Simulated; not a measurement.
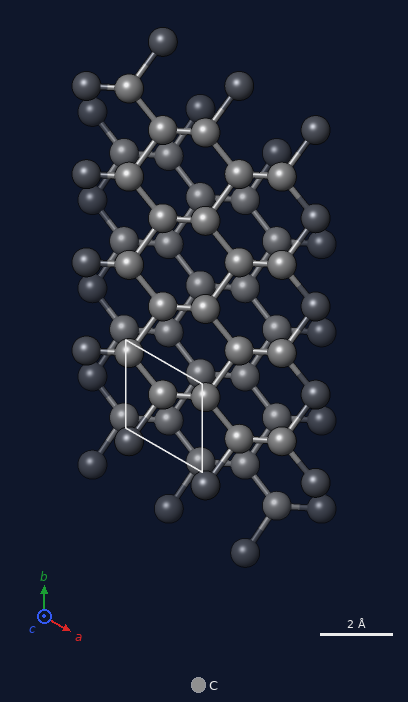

*The input geometry (ball-and-stick view of the cell of the calculation, repeated 2 × 4 × 1, along the c axis; neighbours outside the cell are drawn fainter).*

Near neighbours in the crystal (not all of them lie inside the picture): C has 3 C at 1.20 to 1.61 Å.

Geometry relaxation, with input and output: C

The run: geometry relaxation of C (P1, 4 atoms in the cell). Method and program: DFT r2SCAN, scalar-relativistic, plane waves, PAW, no spin polarisation.

The structure derives from a Materials Project entry. The run did not end well. It belongs to a series of runs on one base structure; here: input fault: a relaxation cut at too few steps.

Input:
```yaml
crystal:
  lattice:
    - [1.22804797, -2.12706182, 0.0]
    - [1.22804797, 2.12706182, 0.0]
    - [0.0, 0.0, 7.17326776]
  atoms:
    - { symbol: C, position: [0.0415481142, 0.872067854, 0.7616914972] }
    - { symbol: C, position: [0.5611972282, 0.3666555425, 0.2396040473] }
    - { symbol: C, position: [0.975212007, 0.1077966099, 0.2598391235] }
    - { symbol: C, position: [0.4831163794, 0.6214574256, 0.7394209038] }
basis:
  ecutwfc: 500
kpoints:
  mp_grid: { grid: [12, 12, 4] }
hamiltonian:
  xc: r2scan
scf:
  occupations: { method: gaussian, width: 0.1 }
output:
  forces: true
  stress: true
  eigenvalues: true
relax:
  adjacent_minimum: "off"
  f_tol: 0.005
  max_steps: 2
  cell: { stress_tol: 0.05 }
```

Hardware: 1 thread of Intel Xeon (Granite Rapids), 192 GiB of memory available, shared host.

Run as:
```bash
dft run input.yaml --threads 1 --pin off --max-ram 2560MiB --backend cpu --events-out ev --progress --plain --runs-dir out
```

The program's output:
```
Engine: dft, x86_64-unknown-linux-gnu
Pseudopotentials: kind: paw
Pseudopotential: C, paw, valence charge 4, recommended cutoff 500 eV (meta_gga), C.paw
Functional definition: r2SCAN
  parameter k0 = 0.174
  parameter k1 = 0.065
  parameter a1 = 4.9479
  exchange = r2scan_x(k0 = k0, k1 = k1, a1 = a1)
  correlation = r2scan_c
Crystal: 4 atoms, lattice volume = 37.475 Å³
Basis set: ecut = 500 eV, 957 PW (Γ), exchange–correlation on 72×72×216 points (64 copies of the dense FFT grid, shifted against one another)
Bands: 12, of which v1, the nominal top of the filled ones, is band 8 counted from 1 (7 counted from 0)
Symmetry: 1 space group operations
Space group: P1 (ITA 1), of the structure as read, at distance tolerance 3.3e-5 Å
k-points: 292 of 576 (time reversal used)
Non-local potential: C, projectors of the file, l = 0: 2, l = 1: 2, l = 2: 1
PAW form: soft (Blöchl's): semilocal exchange-correlation on the pseudo side does not see the compensation charge
PAW frozen core: C, regenerated for the run's functional (the file was generated under x = pbe(κ = 0.804, μ = 0.2195149727645171), c = pbe(β = 0.06672455060314922))
PAW one-centre angular grid: C, 302 points (default); XC on 239 of its mesh's 2573 points in the sphere
Initial density: superposition of atomic densities (neutral atoms: chi_scale 0, normalization atom), corrected by the library's trained network
Initial wavefunctions: pseudopotential atomic-orbital guess
Functional: x = r2scan, c = r2scan; τ floored in thin density (d = 2e-4 eV/Å³)
SCF iter   1: F=—  HF=-1003.507837 eV  |F-HF|=—  |Δ(HF+E_count)|=         —  Δρ=9.89e-3  dr2=2.56e-2  dr2_τ=9.59e-1  ethr=1.77e-3  ⟨swp⟩=5.8  Hψ=20782  notcnv=0
preconditioner: auto → LDOS  [insulator: Δε(μ)=0.114 eV  Ē_g=15.774 eV  σ=0.100 eV  W_gap=0.54  n_scr=4 (ndim 8)  ℏωp=24.3 eV  f_vac=0.057  D(μ)=0.27/eV (n_scr^D=2)  ε∞_Penn≈3.4  β→1.0]
SCF iter   2: F=—  HF=-1003.554172 eV  |F-HF|=—  |Δ(HF+E_count)|=   4.63e-2  Δρ=1.80e-3  dr2=1.14e-3  dr2_τ=1.33e-4  ethr=1.60e-4  ⟨swp⟩=2.0  Hψ=9341  notcnv=0  defer=3
preconditioner: auto → none  [metal: Δε(μ)=0.076 eV  Ē_g=15.797 eV  σ=0.100 eV  W_gap=0.40  n_scr=4 (ndim 8)  ℏωp=24.3 eV  f_vac=0.055  D(μ)=0.14/eV (n_scr^D=0)  β→0.5]
SCF iter   3: F=—  HF=-1003.554052 eV  |F-HF|=—  |Δ(HF+E_count)|=   1.21e-4  Δρ=7.48e-4  dr2=5.43e-4  dr2_τ=2.45e-5  ethr=7.10e-6  ⟨swp⟩=2.3  Hψ=5558  notcnv=0  defer=3
SCF iter   4: F=—  HF=-1003.553913 eV  |F-HF|=—  |Δ(HF+E_count)|=   1.39e-4  Δρ=3.85e-4  dr2=5.47e-5  dr2_τ=3.19e-6  ethr=3.39e-6  ⟨swp⟩=2.6  Hψ=5189  notcnv=0  defer=3
SCF iter   5: F=—  HF=-1003.553913 eV  |F-HF|=—  |Δ(HF+E_count)|=   3.64e-7  Δρ=8.61e-5  dr2=3.96e-6  dr2_τ=1.65e-7  ethr=3.42e-7  ⟨swp⟩=2.2  Hψ=4291  notcnv=0  defer=3
SCF iter   6: F=—  HF=-1003.553913 eV  |F-HF|=—  |Δ(HF+E_count)|=   2.56e-7  Δρ=3.09e-5  dr2=3.72e-7  dr2_τ=3.93e-8  ethr=2.48e-8  ⟨swp⟩=2.7  Hψ=5752  notcnv=0  defer=3
SCF iter   7: F=-1003.553913 eV  HF=-1003.553913 eV  |F-HF|=1.24e-8  |Δ(HF+E_count)|=   2.90e-8  Δρ=9.15e-6  dr2=1.52e-8  dr2_τ=1.92e-9  ethr=6.25e-10  ⟨swp⟩=6.0  Hψ=16028  notcnv=0
SCF 1 converged in 7 iterations: F = -1003.553913 eV  dr2 = 1.52e-8
  greatest PAW one-centre occupation: 0.709 electrons in one spin orbital (limit 2), on the C atom at site 0 (counted from 0), in its partial waves of l = 0
relax step   1: F+E_penalty+E_count = -1003.55391263 eV  Δ(F+E_penalty+E_count) = +0.000e0 eV  max|allowed force component| = 1.376e1 eV/Å  Δτ_max = 0.0000 Å  P = +20.631 GPa  Ω = 37.475 Å³  (7 SCF iters, dr2 threshold 1.00e-7 eV, accepted)
Crystal: 4 atoms, lattice volume = 39.141 Å³
Basis set: ecut = 500 eV, 997 PW (Γ), exchange–correlation on 72×72×216 points (64 copies of the dense FFT grid, shifted against one another)
Initial density: handed on by an earlier stage of this run
Initial wavefunctions: those handed on with the density
iter 1 solved again at ethr=2.20e-3 eV; its pass at ethr=3.10e-3 eV (dr2=3.52e-1 eV) is discarded
SCF iter   1: F=—  HF=-1005.861128 eV  |F-HF|=—  |Δ(HF+E_count)|=         —  Δρ=3.70e-2  dr2=3.50e-1  dr2_τ=4.79e-1  ethr=2.20e-3  ⟨swp⟩=1.0  Hψ=30886  notcnv=0
preconditioner: auto → none  [insulator: Δε(μ)=0.582 eV  Ē_g=15.641 eV  σ=0.100 eV  W_gap=1.00  n_scr=4 (ndim 8)  ℏωp=23.7 eV  f_vac=0.070  D(μ)=0.00/eV (n_scr^D=0)  ε∞_Penn≈3.3]
SCF iter   2: F=—  HF=-1005.848007 eV  |F-HF|=—  |Δ(HF+E_count)|=   1.31e-2  Δρ=1.36e-2  dr2=3.63e-2  dr2_τ=7.11e-4  ethr=2.19e-3  ⟨swp⟩=3.1  Hψ=7686  notcnv=0
SCF iter   3: F=—  HF=-1005.844971 eV  |F-HF|=—  |Δ(HF+E_count)|=   3.04e-3  Δρ=2.19e-3  dr2=4.58e-4  dr2_τ=5.19e-5  ethr=2.27e-4  ⟨swp⟩=2.1  Hψ=7476  notcnv=0
SCF iter   4: F=—  HF=-1005.845655 eV  |F-HF|=—  |Δ(HF+E_count)|=   6.84e-4  Δρ=4.11e-4  dr2=1.61e-4  dr2_τ=4.40e-6  ethr=2.86e-6  ⟨swp⟩=2.3  Hψ=5993  notcnv=0
SCF iter   5: F=—  HF=-1005.845623 eV  |F-HF|=—  |Δ(HF+E_count)|=   3.22e-5  Δρ=1.45e-4  dr2=1.16e-5  dr2_τ=4.56e-7  ethr=1.00e-6  ⟨swp⟩=2.0  Hψ=4865  notcnv=0
SCF iter   6: F=—  HF=-1005.845622 eV  |F-HF|=—  |Δ(HF+E_count)|=   5.67e-7  Δρ=6.13e-5  dr2=7.79e-7  dr2_τ=4.65e-8  ethr=7.26e-8  ⟨swp⟩=2.2  Hψ=4946  notcnv=0
SCF iter   7: F=—  HF=-1005.845622 eV  |F-HF|=—  |Δ(HF+E_count)|=   1.08e-7  Δρ=2.70e-5  dr2=2.38e-7  dr2_τ=4.02e-8  ethr=4.87e-9  ⟨swp⟩=2.0  Hψ=5792  notcnv=0
SCF iter   8: F=—  HF=-1005.845622 eV  |F-HF|=—  |Δ(HF+E_count)|=   5.47e-8  Δρ=4.24e-6  dr2=2.39e-9  dr2_τ=3.46e-10  ethr=1.49e-9  ⟨swp⟩=2.3  Hψ=5751  notcnv=0
SCF iter   9: F=—  HF=-1005.845622 eV  |F-HF|=—  |Δ(HF+E_count)|=   1.54e-9  Δρ=1.05e-6  dr2=2.17e-10  dr2_τ=3.01e-11  ethr=1.50e-11  ⟨swp⟩=2.4  Hψ=5712  notcnv=0
SCF iter  10: F=-1005.845622 eV  HF=-1005.845622 eV  |F-HF|=1.60e-11  |Δ(HF+E_count)|=  3.74e-11  Δρ=2.75e-7  dr2=2.62e-11  dr2_τ=7.33e-12  ethr=1.00e-12  ⟨swp⟩=5.1  Hψ=13996  notcnv=0
SCF 2 converged in 10 iterations: F = -1005.845622 eV  dr2 = 2.62e-11
  greatest PAW one-centre occupation: 0.680 electrons in one spin orbital (limit 2), on the C atom at site 0 (counted from 0), in its partial waves of l = 0
relax step   2: F+E_penalty+E_count = -1005.84562228 eV  Δ(F+E_penalty+E_count) = -2.292e0 eV  max|allowed force component| = 5.808e0 eV/Å  Δτ_max = 0.1207 Å  P = -10.040 GPa  Ω = 39.141 Å³  energy of the carried Pulay correction = -5.262e-4 eV  (10 SCF iters, accepted)
```

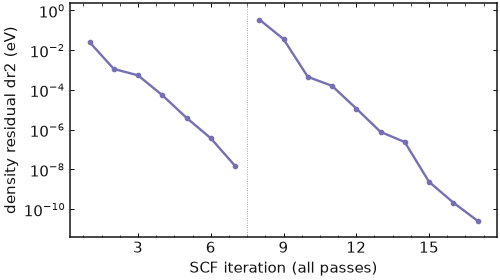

*Convergence of the self-consistent field: density residual dr2 against the SCF iteration. The dotted lines part the SCF passes of the relaxation: geometry steps, rejected trials and re-solves on a re-selected basis.*

The passes take 7 and 10 iterations.

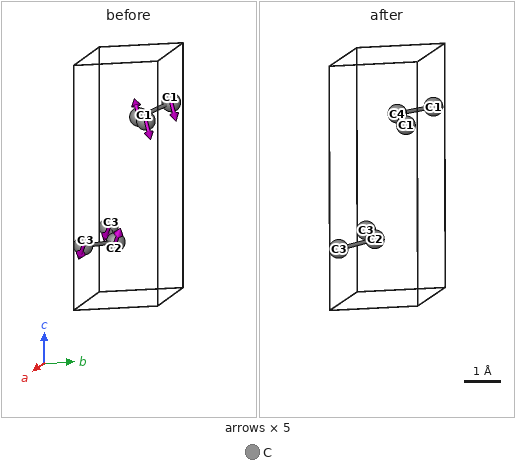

*Before (left) and after (right) the relaxation, at one scale (ball-and-stick view of the cell of the calculation, seen slightly off an axis). The pink arrows give the displacements (without the part carried along by the change of the cell), magnified 5 times.*

The relaxation stopped without meeting its thresholds, so the last structure isn't shown to be converged. The energy falls by 573 meV per atom in 1 geometry step. Largest force component: 14 eV/Å at the start, 5.8 eV/Å at the end. The pressure goes from 20.63 to −10.04 GPa. The largest moves relative to the cell, 0.12 Å, are those of C1 and C4. The volume changes by +4.4 %, with a 2.456 → 2.485 Å (+1.2 %), b 2.456 → 2.576 Å (+4.9 %), c 7.173 → 7.152 Å (−0.3 %), α 90.0° → 90.1°, γ 120.0° → 121.3°. Among the contacts that change: C1–C4 1.201 → 1.320 Å, C2–C3 1.258 → 1.346 Å. Among the angles that change: C4–C1–C4 104.3° → 115.8°, C3–C2–C3 107.8° → 117.5°, C4–C1–C4 130.6° → 124.9°. The space group stays P1 (No. 1). (Atoms are counted from 1 in the order of the input.)

```
Step failed. What follows is not a result of the run: it is the report of the last solve that finished, which converged after 10 SCF iterations.
Free energy (F): -1005.845622 eV
Harris-Foulkes:  -1005.845622 eV  (|F-HF|=1.60e-11)
Internal energy: -1005.845622 eV  (E = F + TS)
E sigma→0 (E₀):  -1005.845622 eV
Entropy (-TS):   -0.000001 eV (-0.000 meV/atom)
Fermi energy:    5.844361 eV
--- Per-component energies (eV) ---
  E_band       = -59.169681
  E_kinetic    = 357.073034
  E_local      = -664.803448  (includes V_loc(G=0)·N_el)
  E_nonlocal   = 106.850323
  E_hartree    = 206.200836
  E_xc         = -186.949120
  E_vxc        = -258.903497  (∫ρ·V_xc dr)
  E_paw        = -402.985192  (= ΣΔE_a)
  E_vpaw       = -26.347752  (= ΣTr[D̂ρ^β])
  E_aug_tail   = 0.000018  (compensation charges beyond the density's cutoff)
  E_vtau       = 14.559977  (kinetic-family band-sum trace: ∫τ·v_τ [+ j·A + Jᵃ·Aᵃ] dr)
  E_ewald      = -421.132977
  E_core_change = -0.099095  (= ΣΔE_core)
  E_smearing   = -0.000001  (= −TS)
  E_closure    = -0.000000  (closes the sum)
  Σ components = -1005.845622   (vs F -1005.845622, Δ=0.00e0)
--- Forces (eV/Å), atoms counted from 1 ---
  atom   1  C      5.80712061    -1.54512298     0.60302227
  atom   2  C      4.53242375    -0.42921756    -0.70482535
  atom   3  C     -4.53174513     0.42787138     0.70650436
  atom   4  C     -5.80779831     1.54643124    -0.60471632
  max |Σ_I F_I| component: 3.79e-5 eV/Å
--- Stress (GPa, compression-positive) ---
       -2.885914     -22.848230      -0.102592
      -22.848230     -27.238377       0.216167
       -0.102592       0.216167      -0.145253
  P = ⅓ Tr σ = -10.0898 GPa (-100.898 kbar)
--- Band table (eV; the first three rows and the last of 292) ---
  k-point 0: bands = ["-14.5736", "-14.3911", "-2.5684", "-1.0943", "1.1102", "1.3357", "3.9273", "4.2293", "9.9730", "11.5708", "11.9310", "15.2013"]
  k-point 1: bands = ["-14.5478", "-14.4187", "-2.3809", "-1.3463", "1.1112", "1.3362", "3.9279", "4.2297", "10.5975", "11.5711", "11.9306", "14.2922"]
  k-point 2: bands = ["-14.4851", "-14.4833", "-1.8999", "-1.8894", "1.1121", "1.3367", "3.9285", "4.2302", "11.5714", "11.9298", "12.2129", "12.2478"]
  k-point 291: bands = ["-9.7791", "-9.6471", "-7.8308", "-7.6482", "-0.2954", "-0.2578", "3.0365", "3.1830", "7.5323", "7.7759", "12.7897", "13.0325"]
End of that report.
Error: variable-cell relaxation did not converge after 2 steps: max|allowed force component| = 5.81e0 eV/Å (threshold 5.0e-3), largest principal stress residual = 4.09e1 GPa on the free part of the cell (threshold 5.0e-2). Raise `relax.max_steps` over both its present limit and 2, loosen the thresholds, or start from a cell closer to the target (`relax.cell.p_target` or `relax.cell.sigma_target`). Where this run's directory can be resumed (`checkpoint.write`), a resume goes on for up to `relax.max_steps` more
```

Trajectory as extended XYZ (Å, eV, eV/Å), 2 frames, from step=1 to step=2:
```
4
Lattice="1.2280 -2.1271 0.0000 1.2280 2.1271 0.0000 0.0000 0.0000 7.1733" Properties=species:S:1:pos:R:3:forces:R:3 step=1 energy=-1003.55391 pressure_GPa=20.63
C     1.1220    1.7666    5.4638   13.7625  -6.6166  -1.5579
C     1.1394   -0.4138    1.7187   10.2270  -3.0573   1.9131
C     1.3300   -1.8450    1.8639  -10.2264   3.0561  -1.9111
C     1.3565    0.2943    5.3041  -13.7632   6.6178   1.5560
4
Lattice="1.1960 -2.1788 -0.0013 1.2869 2.2313 -0.0027 -0.0115 -0.0024 7.1524" Properties=species:S:1:pos:R:3:forces:R:3 step=2 energy=-1005.84562 pressure_GPa=-10.04
C     1.2274    1.8329    5.3455    5.8071  -1.5451   0.6030
C     1.1926   -0.4149    1.8067    4.5324  -0.4292  -0.7048
C     1.2502   -1.8761    1.7639   -4.5317   0.4279   0.7065
C     1.3044    0.3538    5.3849   -5.8078   1.5464  -0.6047
```

What the run reported:

| quantity | value |
| --- | --- |
| outcome | not converged |
| space group (tolerance 0.01 Å) | P1 (1) |
| final cell | a = 2.485 Å, b = 2.576 Å, c = 7.152 Å, α = 90.12°, β = 90.06°, γ = 121.26° |
| wall time | 32 s |
| peak memory | 0.61 GiB |

The run did not converge: “variable-cell relaxation did not converge after 2 steps: max|allowed force component| = 5.81e0 eV/Å (threshold 5.0e-3), largest principal stress residual = 4.09e1 GPa on the free part of the cell (threshold 5.0e-2). Raise `relax.max_steps` over both its present limit and 2, loosen the thresholds, or start from a cell closer to the target (`relax.cell.p_target` or `relax.cell.sigma_target`) …” Its last values aren't those of a finished run.
